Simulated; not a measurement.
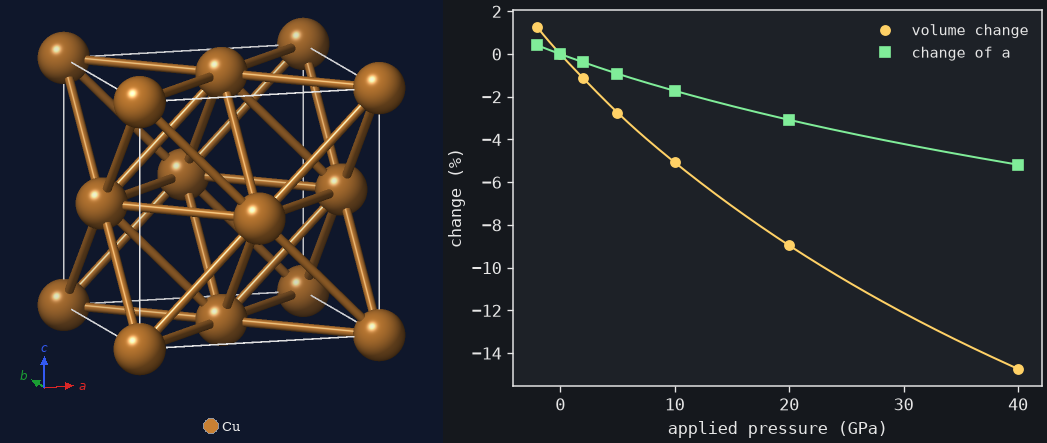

Plotted: volume change and change of a against applied pressure for Cu, space group Fm-3m (No. 225). The conventional cell is drawn beside the plot.

Cell as given: a = 2.520 Å, b = 2.520 Å, c = 2.520 Å, α = 60.00°, β = 60.00°, γ = 60.00°; 1 atom.

Method: volume, enthalpy and cell of a crystal along a series of hydrostatic pressures at zero temperature, keeping its symmetry; changes are against the given cell; the k mesh follows the cell and the gap; plane waves with PAW datasets, Γ-centred k mesh. Level: PBEsol, no spin polarisation.

| setting | value |
| --- | --- |
| wave cutoff | 420 eV |
| occupations | Gaussian |
| k mesh at zero pressure | 20×20×20 |
| smearing width at zero pressure | 0.1 eV |

The change of b equals the change of a; the change of c equals the change of a.

> How does the volume change vary with applied pressure?

It falls from 1.25 % at applied pressure −2 GPa to −14.74 % at 40 GPa.

> How does the change of a vary with applied pressure?

It falls from 0.41 % at applied pressure −2 GPa to −5.18 % at 40 GPa.

> Is there a gap?

No, the levels on the k mesh show a metal at every point.

Cost: 7 timed runs behind this took 9.4 to 16 s of wall time each (median 13 s), on one thread of Arm Neoverse V1 or Intel Xeon Platinum 8259CL (Skylake/Cascade Lake). Among them: PBEsol cell relaxation, 15 s. The hosts were shared, so the times are rough. The program was a development build.
